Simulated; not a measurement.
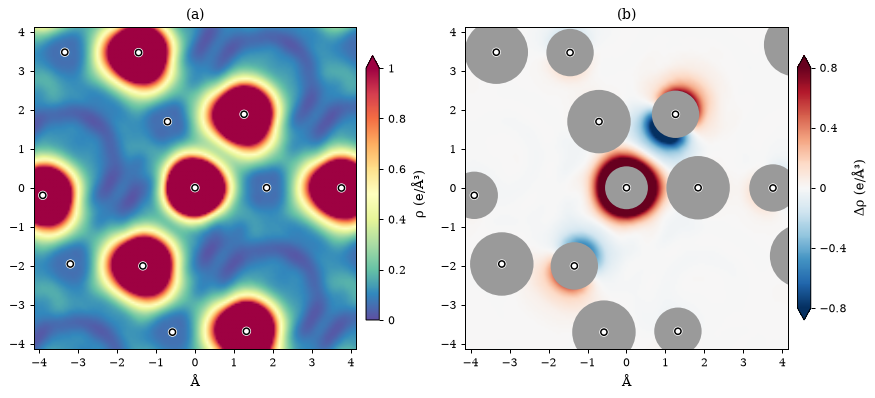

A point defect in AlGaN2, in a 64-site supercell (relaxed): (a) valence pseudo-density and (b) its difference from the perfect crystal, on a plane through the defect site (centre) and two of its neighbours; periodic copies of the defect may show near the edges. Circles mark nuclei; grey discs cover the cores in (b).

Host space group P-4m2; k mesh 2×2×2, Gaussian smearing of 0.05 eV; spin-polarised. The host cell comes from a database of computed structures, not from a measurement. Periodic copies of the defect are only 8.9 Å apart, so its states may overlap. The defect started at one place with small seeded moments; other sites and spin states weren't tried.

Theory: DFT PBE, scalar-relativistic, plane waves, PAW.

Which defect is it: interstitial H, interstitial F or an aluminium vacancy?

Answer. Interstitial F: the cell holds an extra atom off the host sites. Counted by group (filled d shells left out), the cell holds 7 valence electrons more than the perfect one, and no moment. The electron count is odd, yet no moment remains: both spins share partly filled bands (by smearing, or filled at some k-points only), which isn't shown to be the ground state.

Run times: 3.4 min (neutral defect) and 6.5 s (perfect supercell), on 8 threads of Arm Neoverse V1, with other jobs on the host.
